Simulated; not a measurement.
## What a change does: single-point calculation on MoSi₂

System: MoSi₂ (P6₂22, 9 atoms in the cell).
Method of the first run: DFT PBE, scalar-relativistic, plane waves, PAW, no spin polarisation.

The structure derives from a Materials Project entry. Text and figures count atoms from 1; the logs count them from 0 in places.

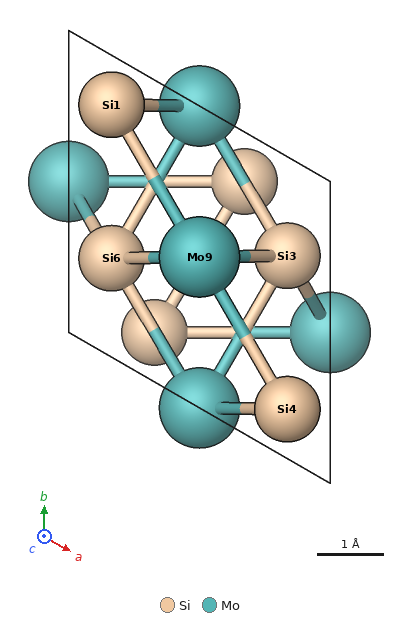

Figure 1. The input geometry (ball-and-stick view of the cell of the calculation, along the c axis; atoms are numbered from 1 in the order of the input). Near neighbours in the crystal (not all of them lie inside the picture): Si has 5 Mo at 2.57 to 2.67 Å and 5 Si at 2.55 to 2.67 Å; Mo has 10 Si at 2.57 to 2.67 Å.

**Input file, the first run**
```yaml
crystal:
  lattice:
    - [4.5854715599, 0.0, 0.0]
    - [-2.29273578, 3.9711348592, 0.0]
    - [0.0, 0.0, 6.5797601]
  atoms:
    - { symbol: Si, position: [0.16387298, 0.83612702, 0.83333333] }
    - { symbol: Si, position: [0.32774596, 0.16387298, 0.16666667] }
    - { symbol: Si, position: [0.83612702, 0.67225404, 0.5] }
    - { symbol: Si, position: [0.83612702, 0.16387298, 0.83333333] }
    - { symbol: Si, position: [0.67225404, 0.83612702, 0.16666667] }
    - { symbol: Si, position: [0.16387298, 0.32774596, 0.5] }
    - { symbol: Mo, position: [0.5, 0.0, 0.5] }
    - { symbol: Mo, position: [0.0, 0.5, 0.16666667] }
    - { symbol: Mo, position: [0.5, 0.5, 0.83333333] }
basis:
  ecutwfc: 500
  fft_grid_basis: typed
kpoints:
  mp_grid: { grid: [9, 9, 6] }
hamiltonian:
  xc: pbe
  pseudopotentials: { kind: paw }
scf:
  occupations: { method: gaussian, width: 0.05 }
output:
  forces: true
  stress: true
  eigenvalues: true
  bader: true
  write_density: true
  volumetric_format: npy
  elf: true
```

Command:
```bash
dft run input.yaml --threads 2 --pin off --max-ram 4096MiB --backend cpu --events-out ev --progress --plain --runs-dir out
```

Hardware: 2 threads of Intel Xeon (Granite Rapids), 32 GiB of memory available, shared host.

**Output, shortened to warnings, some set-up lines, iterations and results (the first run)**
```
Basis set: ecut = 500 eV, 3101 PW (Γ), exchange–correlation on 72×72×96 points (8 copies of the dense FFT grid, shifted against one another)
Symmetry: 12 space group operations
k-points: 48 of 486 (time reversal used)
Initial density: superposition of atomic densities (neutral atoms: chi_scale 0, normalization atom), corrected by the library's trained network
[...]
SCF iter   1: F=—  HF=-18687.113344 eV  |F-HF|=—  |Δ(HF+E_count)|=         —  Δρ=6.75e-3  dr2=4.38e-2  ethr=1.77e-3  ⟨swp⟩=7.6  Hψ=8847  notcnv=0
SCF iter   2: F=—  HF=-18687.111735 eV  |F-HF|=—  |Δ(HF+E_count)|=   1.61e-3  Δρ=3.36e-3  dr2=6.89e-3  ethr=6.64e-5  ⟨swp⟩=1.8  Hψ=2525  notcnv=0  defer=1
SCF iter   3: F=—  HF=-18687.112121 eV  |F-HF|=—  |Δ(HF+E_count)|=   3.86e-4  Δρ=6.99e-4  dr2=2.90e-4  ethr=1.04e-5  ⟨swp⟩=2.3  Hψ=2444  notcnv=0  defer=1
SCF iter   4: F=—  HF=-18687.112159 eV  |F-HF|=—  |Δ(HF+E_count)|=   3.77e-5  Δρ=7.13e-5  dr2=2.62e-6  ethr=4.40e-7  ⟨swp⟩=2.3  Hψ=2735  notcnv=0  defer=1
SCF iter   5: F=—  HF=-18687.112133 eV  |F-HF|=—  |Δ(HF+E_count)|=   2.58e-5  Δρ=8.42e-6  dr2=4.41e-8  ethr=3.98e-9  ⟨swp⟩=2.5  Hψ=3448  notcnv=0  defer=1
SCF iter   6: F=-18687.112133 eV  HF=-18687.112133 eV  |F-HF|=4.73e-11  |Δ(HF+E_count)|=   6.38e-9  Δρ=1.10e-6  dr2=9.47e-10  ethr=6.68e-11  ⟨swp⟩=7.0  Hψ=7397  notcnv=0
SCF 1 converged in 6 iterations: F = -18687.112133 eV  dr2 = 9.47e-10
SCF converged after 6 iterations
Free energy (F): -18687.112133 eV
Harris-Foulkes:  -18687.112133 eV  (|F-HF|=4.73e-11)
Internal energy: -18687.112110 eV  (E = F + TS)
E sigma→0 (E₀):  -18687.112121 eV
Entropy (-TS):   -0.000023 eV (-0.003 meV/atom)
Fermi energy:    16.687004 eV
--- Per-component energies (eV) ---
  E_band       = -127.662939
  E_kinetic    = 1597.229144
  E_local      = -3424.424203  (includes V_loc(G=0)·N_el)
  E_nonlocal   = 579.019997
  E_hartree    = 1277.814459
  E_xc         = -896.307182
  E_vxc        = -987.647414  (∫ρ·V_xc dr)
  E_paw        = -12680.849975  (= ΣΔE_a)
  E_vpaw       = -447.470002  (= ΣTr[D̂ρ^β])
  E_aug_tail   = 0.000058  (compensation charges beyond the density's cutoff)
  E_ewald      = -5139.594408
  E_smearing   = -0.000023  (= −TS)
  E_closure    = 0.000000  (closes the sum)
  Σ components = -18687.112133   (vs F -18687.112133, Δ=0.00e0)
--- Forces (eV/Å), atoms counted from 1 ---
  atom   1  Si     0.00906175    -0.00523181    -0.00000000
  atom   2  Si     0.00906175     0.00523181     0.00000000
  atom   3  Si     0.00000000    -0.01046361    -0.00000000
  atom   4  Si    -0.00906175     0.00523181    -0.00000000
  atom   5  Si    -0.00906175    -0.00523181     0.00000000
  atom   6  Si    -0.00000000     0.01046361    -0.00000000
  atom   7  Mo     0.00000000     0.00000000    -0.00000000
  atom   8  Mo    -0.00000000     0.00000000    -0.00000000
  atom   9  Mo     0.00000000     0.00000000     0.00000000
  max |Σ_I F_I| component: 5.84e-17 eV/Å
--- Stress (GPa, compression-positive) ---
        3.563875       0.000000       0.000000
        0.000000       3.563875      -0.000000
        0.000000       0.000000       3.443633
  P = ⅓ Tr σ = 3.5238 GPa (35.238 kbar)
--- Bader charges: 9 sites ---
  site symbol  charge [e]  shift [e]
     0     Si     -0.0708     0.0020
     1     Si     -0.0708     0.0020
     2     Si     -0.0707     0.0020
     3     Si     -0.0708     0.0020
     4     Si     -0.0708     0.0020
     5     Si     -0.0709     0.0020
     6     Mo      0.1416     0.0039
     7     Mo      0.1416     0.0039
     8     Mo      0.1416     0.0039
  estimated error of the sums over rays = 6.4e-4 e
```

The input of the second run differs as follows (lines with − go, lines with + come):
```diff
-    - [4.5854715599, 0.0, 0.0]
-    - [-2.29273578, 3.9711348592, 0.0]
-    - [0.0, 0.0, 6.5797601]
+    - [4.491864242, 0.0, 0.0]
+    - [-2.245932121, 3.8900685439, 0.0]
+    - [0.0, 0.0, 6.4454415926]
```

How does the second run compare with the first run?

With the same functional and potentials, the second run lies 54.8 meV per atom higher. The pressure goes from 3.52 to 19.28 GPa. The volume per atom goes from 13.31 to 12.51 Å³. The cell is scaled evenly with the atoms at fixed fractional positions, so −ΔP/Δ ln V estimates the bulk modulus midway between the two volumes: about 250 GPa. The number of SCF iterations is the same. The plane waves at Γ go from 3101 to 2849.

**Output, shortened to warnings, some set-up lines, iterations and results (the second run)**
```
Basis set: ecut = 500 eV, 2849 PW (Γ), exchange–correlation on 72×72×96 points (8 copies of the dense FFT grid, shifted against one another)
Symmetry: 12 space group operations
k-points: 48 of 486 (time reversal used)
Initial density: superposition of atomic densities (neutral atoms: chi_scale 0, normalization atom), corrected by the library's trained network
[...]
SCF iter   1: F=—  HF=-18686.621302 eV  |F-HF|=—  |Δ(HF+E_count)|=         —  Δρ=7.23e-3  dr2=4.44e-2  ethr=1.77e-3  ⟨swp⟩=7.4  Hψ=8921  notcnv=0
SCF iter   2: F=—  HF=-18686.619089 eV  |F-HF|=—  |Δ(HF+E_count)|=   2.21e-3  Δρ=3.54e-3  dr2=6.57e-3  ethr=6.72e-5  ⟨swp⟩=2.0  Hψ=2629  notcnv=0  defer=4
SCF iter   3: F=—  HF=-18686.619271 eV  |F-HF|=—  |Δ(HF+E_count)|=   1.82e-4  Δρ=7.90e-4  dr2=3.11e-4  ethr=9.95e-6  ⟨swp⟩=2.2  Hψ=2404  notcnv=0  defer=4
SCF iter   4: F=—  HF=-18686.619308 eV  |F-HF|=—  |Δ(HF+E_count)|=   3.71e-5  Δρ=7.26e-5  dr2=2.71e-6  ethr=4.71e-7  ⟨swp⟩=2.3  Hψ=2635  notcnv=0  defer=4
SCF iter   5: F=—  HF=-18686.619300 eV  |F-HF|=—  |Δ(HF+E_count)|=   8.24e-6  Δρ=7.82e-6  dr2=3.24e-8  ethr=4.10e-9  ⟨swp⟩=2.4  Hψ=3095  notcnv=0  defer=4
SCF iter   6: F=-18686.619300 eV  HF=-18686.619300 eV  |F-HF|=7.28e-12  |Δ(HF+E_count)|=   5.70e-9  Δρ=8.55e-7  dr2=4.78e-10  ethr=4.91e-11  ⟨swp⟩=6.5  Hψ=7352  notcnv=0
SCF 1 converged in 6 iterations: F = -18686.619300 eV  dr2 = 4.78e-10
SCF converged after 6 iterations
Free energy (F): -18686.619300 eV
Harris-Foulkes:  -18686.619300 eV  (|F-HF|=7.28e-12)
Internal energy: -18686.619250 eV  (E = F + TS)
E sigma→0 (E₀):  -18686.619275 eV
Entropy (-TS):   -0.000050 eV (-0.006 meV/atom)
Fermi energy:    17.904618 eV
--- Per-component energies (eV) ---
  E_band       = -57.111828
  E_kinetic    = 1615.879432
  E_local      = -3295.618573  (includes V_loc(G=0)·N_el)
  E_nonlocal   = 582.308230
  E_hartree    = 1243.222407
  E_xc         = -903.227779
  E_vxc        = -996.822811  (∫ρ·V_xc dr)
  E_paw        = -12682.483014  (= ΣΔE_a)
  E_vpaw       = -449.303427  (= ΣTr[D̂ρ^β])
  E_aug_tail   = 0.000017  (compensation charges beyond the density's cutoff)
  E_ewald      = -5246.699970
  E_smearing   = -0.000050  (= −TS)
  E_closure    = 0.000000  (closes the sum)
  Σ components = -18686.619300   (vs F -18686.619300, Δ=0.00e0)
--- Forces (eV/Å), atoms counted from 1 ---
  atom   1  Si    -0.01009916     0.00583075    -0.00000000
  atom   2  Si    -0.01009916    -0.00583075     0.00000000
  atom   3  Si     0.00000000     0.01166151     0.00000000
  atom   4  Si     0.01009916    -0.00583075     0.00000000
  atom   5  Si     0.01009916     0.00583075    -0.00000000
  atom   6  Si     0.00000000    -0.01166151    -0.00000000
  atom   7  Mo     0.00000000     0.00000000    -0.00000000
  atom   8  Mo     0.00000000     0.00000000     0.00000000
  atom   9  Mo     0.00000000    -0.00000000     0.00000000
  max |Σ_I F_I| component: 9.43e-17 eV/Å
--- Stress (GPa, compression-positive) ---
       18.894948       0.000000       0.000000
        0.000000      18.894948       0.000000
        0.000000       0.000000      20.063341
  P = ⅓ Tr σ = 19.2844 GPa (192.844 kbar)
--- Bader charges: 9 sites ---
  site symbol  charge [e]  shift [e]
     0     Si     -0.0289     0.0014
     1     Si     -0.0289     0.0014
     2     Si     -0.0288     0.0014
     3     Si     -0.0288     0.0014
     4     Si     -0.0289     0.0014
     5     Si     -0.0289     0.0014
     6     Mo      0.0577     0.0028
     7     Mo      0.0577     0.0028
     8     Mo      0.0577     0.0028
  estimated error of the sums over rays = 8.0e-4 e
```

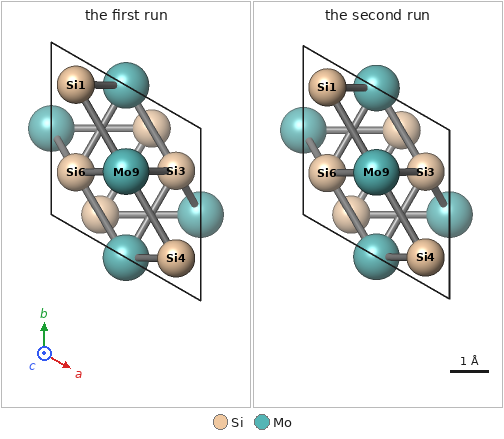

Figure 2. The two input geometries at one scale (ball-and-stick view of the cell of the calculation, along the c axis). The atoms keep their places relative to the cell (all moves are under 0.005 Å). Cell: a = b 4.585 → 4.492 Å (−2.0 %), c 6.580 → 6.445 Å (−2.0 %). Volume −6.0 %. Among the contacts that change: Si–Si 2.670 → 2.615 Å, Mo–Si 2.670 → 2.615 Å, Mo–Si 2.636 → 2.583 Å, Si–Si 2.603 → 2.550 Å.

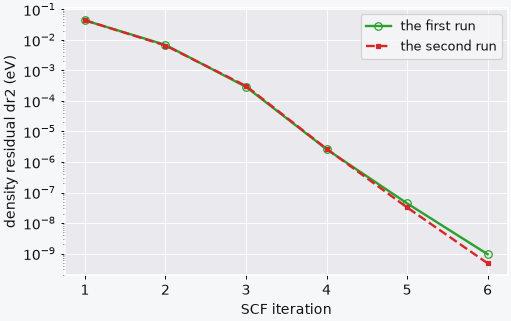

Figure 3. Convergence of the two runs: density residual dr2 against the SCF iteration. The first run takes 6 iterations in all, and the second run takes 6.

**The two runs side by side**

| quantity | the first run | the second run |
| --- | --- | --- |
| outcome | converged | converged |
| free energy per atom (eV) | −2076.3458 | −2076.2910 |
| gap on the mesh (eV) | 0.18 | 0.16 |
| pressure (GPa) | 3.52 | 19.28 |
| volume per atom (Å³) | 13.31 | 12.51 |
| largest force (eV/Å) | 0.010 | 0.012 |
| SCF iterations | 6 | 6 |
| irreducible k-points | 48 | 48 |
| plane waves at Γ | 3101 | 2849 |
| wall time (shared host) | 48 s | 47 s |

For the second run: The cell is under a pressure of 19.3 GPa at this level, so it is not at its volume of zero pressure.
